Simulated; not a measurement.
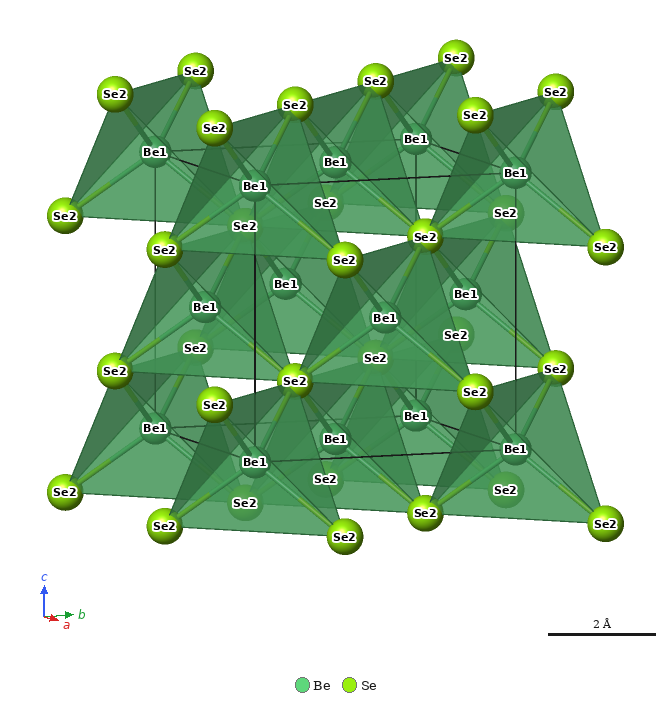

Figure 1. The structure as given in the input (polyhedral view of the cell 4 times as large as that of the calculation, set on its symmetry axes, seen slightly off an axis; polyhedra are completed across the faces of the cell; atoms are numbered from 1 in the order of the input).

# BeSe: a failed or faulty run and its cure

System: BeSe (2 atoms in the cell, total charge +0.5).
Method of run A: DFT, PBE, plane waves, PAW, no spin polarisation.

The structure derives from an entry of the Crystallography Open Database. Some settings of this run were made unusual or wrong on purpose. Text and figures count atoms from 1; the logs count them from 0 in places.

Input, run A:
```yaml
crystal:
  lattice:
    - [0.0, 2.6144682827, 2.6144682827]
    - [2.6144682827, 0.0, 2.6144682827]
    - [2.6144682827, 2.6144682827, 0.0]
  atoms:
    - { symbol: Be, position: [0.0, 0.0, 0.0] }
    - { symbol: Se, position: [0.25, 0.25, 0.25] }
basis:
  ecutwfc: 420
kpoints:
  mp_grid: { grid: [8, 8, 8] }
hamiltonian:
  xc: pbe
scf:
  occupations: { method: gaussian, width: 0.02 }
  max_iter: 75
output:
  forces: true
  eigenvalues: true
  stress: true
total_charge: 0.5
```

Command:
```bash
dft run input.yaml --threads 1 --pin off --max-ram 2560MiB --backend cpu --events-out ev --progress --plain --runs-dir out
```

Hardware: 1 thread of Arm Neoverse V2, 24 GiB of memory available, shared host.

Output, shortened to warnings, some set-up lines, iterations and results (run A):
```
Basis set: ecut = 420 eV, 725 PW (Γ), exchange–correlation on 50×50×50 points (8 copies of the dense FFT grid, shifted against one another)
Symmetry: 24 space group operations
k-points: 29 of 512 (time reversal used)
Initial density: superposition of atomic densities (neutral atoms scaled as one to the charged cell's electrons: chi_scale 0, normalization atom), corrected by the library's trained network
[...]
SCF iter   1: F=—  HF=-5567.241806 eV  |F-HF|=—  |Δ(HF+E_count)|=         —  Δρ=6.88e-2  dr2=1.80e0  ethr=1.77e-3  ⟨swp⟩=6.4  Hψ=2411  notcnv=0
SCF iter   2: F=—  HF=-5566.251522 eV  |F-HF|=—  |Δ(HF+E_count)|=   9.90e-1  Δρ=1.61e-2  dr2=4.08e-2  ethr=1.77e-3  ⟨swp⟩=3.3  Hψ=1101  notcnv=0  defer=10
SCF iter   3: F=—  HF=-5566.289548 eV  |F-HF|=—  |Δ(HF+E_count)|=   3.80e-2  Δρ=6.99e-3  dr2=2.50e-2  ethr=2.33e-4  ⟨swp⟩=2.2  Hψ=739  notcnv=0  defer=10
SCF iter   4: F=—  HF=-5566.273788 eV  |F-HF|=—  |Δ(HF+E_count)|=   1.58e-2  Δρ=3.74e-3  dr2=6.85e-3  ethr=1.43e-4  ⟨swp⟩=2.1  Hψ=736  notcnv=0  defer=10
SCF iter   5: F=—  HF=-5566.271845 eV  |F-HF|=—  |Δ(HF+E_count)|=   1.94e-3  Δρ=6.20e-4  dr2=1.69e-4  ethr=3.91e-5  ⟨swp⟩=3.3  Hψ=746  notcnv=0  defer=10
SCF iter   6: F=—  HF=-5566.271825 eV  |F-HF|=—  |Δ(HF+E_count)|=   1.93e-5  Δρ=7.00e-5  dr2=2.02e-6  ethr=9.68e-7  ⟨swp⟩=2.0  Hψ=450  notcnv=0  defer=10
SCF iter   7: F=—  HF=-5566.271845 eV  |F-HF|=—  |Δ(HF+E_count)|=   1.94e-5  Δρ=7.01e-6  dr2=7.88e-9  ethr=5.71e-10  ⟨swp⟩=4.8  Hψ=2197  notcnv=0
SCF iter   8: F=-5566.271845 eV  HF=-5566.271845 eV  |F-HF|=0.00e0  |Δ(HF+E_count)|=   2.08e-9  Δρ=6.05e-7  dr2=1.01e-10  ethr=4.50e-11  ⟨swp⟩=1.8  Hψ=1213  notcnv=0
SCF 1 converged in 8 iterations: F = -5566.271845 eV  dr2 = 1.01e-10
SCF converged after 8 iterations
Free energy (F): -5566.271845 eV
Harris-Foulkes:  -5566.271845 eV  (|F-HF|=0.00e0)
Internal energy: -5566.271436 eV  (E = F + TS)
E sigma→0 (E₀):  -5566.271640 eV
Entropy (-TS):   -0.000409 eV (-0.204 meV/atom)
Fermi energy:    5.240358 eV
--- Per-component energies (eV) ---
  E_band       = -402.096360
  E_kinetic    = 130.013183
  E_local      = -2561.753894  (includes V_loc(G=0)·N_el)
  E_nonlocal   = -590.810965
  E_hartree    = 1257.819826
  E_xc         = -117.868788
  E_vxc        = -111.096858  (∫ρ·V_xc dr)
  E_paw        = -1971.625462  (= ΣΔE_a)
  E_vpaw       = 215.912618  (= ΣTr[D̂ρ^β])
  E_aug_tail   = -0.000567  (compensation charges beyond the density's cutoff)
  E_ewald      = -1712.044769
  E_smearing   = -0.000409  (= −TS)
  E_closure    = 0.000000  (closes the sum)
  E_deformation_potential = 6.572558  (in the stress; not in F)
  Σ components = -5566.271845   (vs F -5566.271845, Δ=0.00e0)
--- Forces (eV/Å), atoms counted from 1 ---
  atom   1  Be     0.00000000    -0.00000000    -0.00000000
  atom   2  Se    -0.00000000     0.00000000     0.00000000
  max |Σ_I F_I| component: 2.78e-16 eV/Å
--- Stress (GPa, compression-positive) ---
        1.271881      -0.000000      -0.000000
       -0.000000       1.271881       0.000000
       -0.000000       0.000000       1.271881
  P = ⅓ Tr σ = 1.2719 GPa (12.719 kbar)
```

### What should be changed in this input?

This input holds a deliberate fault: a charge that the system can't hold (`total_charge`). So large a charge makes the cell unphysical, and its energy depends on the uniform background. The program still converged; that alone doesn't make its numbers results for the intended system.

A run of the same system that converges differs from this input as follows (lines with − go, lines with + come):
```diff
-  max_iter: 75
-total_charge: 0.5
```

Output, shortened to warnings, some set-up lines, iterations and results (run B):
```
Basis set: ecut = 420 eV, 725 PW (Γ), exchange–correlation on 50×50×50 points (8 copies of the dense FFT grid, shifted against one another)
Symmetry: 24 space group operations
k-points: 29 of 512 (time reversal used)
Initial density: superposition of atomic densities (neutral atoms: chi_scale 0, normalization atom), corrected by the library's trained network
[...]
SCF iter   1: F=—  HF=-5563.430299 eV  |F-HF|=—  |Δ(HF+E_count)|=         —  Δρ=3.91e-4  dr2=1.33e-5  ethr=1.77e-3  ⟨swp⟩=6.1  Hψ=2317  notcnv=0
SCF iter   2: F=—  HF=-5563.430330 eV  |F-HF|=—  |Δ(HF+E_count)|=   3.13e-5  Δρ=3.42e-4  dr2=4.74e-5  ethr=7.37e-8  ⟨swp⟩=2.1  Hψ=881  notcnv=0
SCF iter   3: F=—  HF=-5563.430333 eV  |F-HF|=—  |Δ(HF+E_count)|=   2.29e-6  Δρ=1.31e-4  dr2=2.35e-6  ethr=7.37e-8  ⟨swp⟩=2.0  Hψ=638  notcnv=0
SCF iter   4: F=—  HF=-5563.430347 eV  |F-HF|=—  |Δ(HF+E_count)|=   1.41e-5  Δρ=7.53e-5  dr2=2.90e-6  ethr=1.31e-8  ⟨swp⟩=2.0  Hψ=638  notcnv=0
SCF iter   5: F=—  HF=-5563.430346 eV  |F-HF|=—  |Δ(HF+E_count)|=   7.20e-7  Δρ=3.29e-5  dr2=5.70e-7  ethr=1.31e-8  ⟨swp⟩=2.4  Hψ=484  notcnv=0
SCF iter   6: F=-5563.430346 eV  HF=-5563.430346 eV  |F-HF|=8.31e-8  |Δ(HF+E_count)|=   2.11e-7  Δρ=1.16e-5  dr2=7.60e-8  ethr=5.56e-10  ⟨swp⟩=2.2  Hψ=1417  notcnv=0
SCF 1 converged in 6 iterations: F = -5563.430346 eV  dr2 = 7.60e-8
SCF converged after 6 iterations
Free energy (F): -5563.430346 eV
Harris-Foulkes:  -5563.430346 eV  (|F-HF|=8.31e-8)
Internal energy: -5563.430346 eV  (E = F + TS)
E sigma→0 (E₀):  -5563.430346 eV
Fermi energy:    7.715454 eV
--- Per-component energies (eV) ---
  E_band       = -392.589467
  E_kinetic    = 137.919449
  E_local      = -2568.402035  (includes V_loc(G=0)·N_el)
  E_nonlocal   = -591.858527
  E_hartree    = 1265.034081
  E_xc         = -123.587935
  E_vxc        = -118.536650  (∫ρ·V_xc dr)
  E_paw        = -1970.490043  (= ΣΔE_a)
  E_vpaw       = 218.233845  (= ΣTr[D̂ρ^β])
  E_aug_tail   = -0.000566  (compensation charges beyond the density's cutoff)
  E_ewald      = -1712.044769
  E_smearing   = -0.000000  (= −TS)
  E_closure    = 0.000000  (closes the sum)
  Σ components = -5563.430346   (vs F -5563.430346, Δ=0.00e0)
--- Forces (eV/Å), atoms counted from 1 ---
  atom   1  Be     0.00000000     0.00000000    -0.00000000
  atom   2  Se    -0.00000000     0.00000000     0.00000000
  max |Σ_I F_I| component: 3.17e-16 eV/Å
--- Stress (GPa, compression-positive) ---
       -2.089882       0.000000      -0.000000
       -0.000000      -2.089882       0.000000
       -0.000000       0.000000      -2.089882
  P = ⅓ Tr σ = -2.0899 GPa (-20.899 kbar)
```

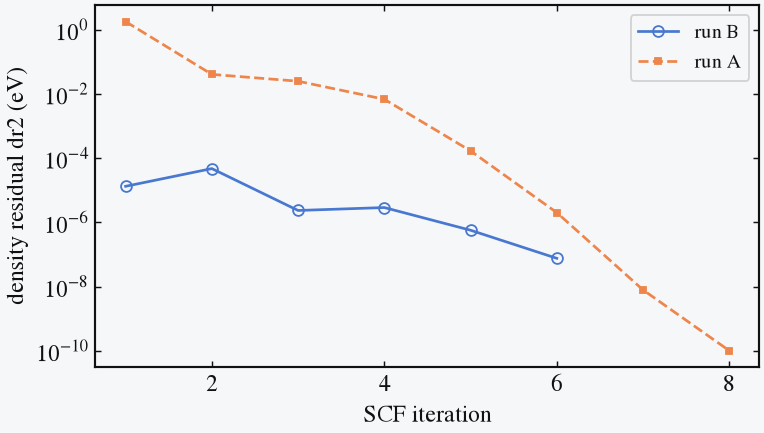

Figure 2. Convergence of the two runs: density residual dr2 against the SCF iteration. Run B takes 6 iterations in all, and run A takes 8.

The two runs side by side:

```csv
quantity,run A,run B
outcome,converged,converged
free energy per atom (eV),−2783.1359,−2781.7152
gap on the mesh (eV),0.00,2.73
pressure (GPa),1.27,−2.09
largest force (eV/Å),0.000,0.000
SCF iterations,8,6
irreducible k-points,29,29
plane waves at Γ,725,725
wall time (shared host),1.7 s,1.2 s
```

The total energies belong to different systems, so their difference says nothing on which is more stable or more accurate. A gap of 2.73 eV opens on the mesh, where run A has none. The pressure goes from 1.27 to −2.09 GPa. A charged cell is computed with a uniform neutralising background, so its energy and pressure depend on the cell and aren't those of a real crystal. The SCF takes 6 iterations against 8.
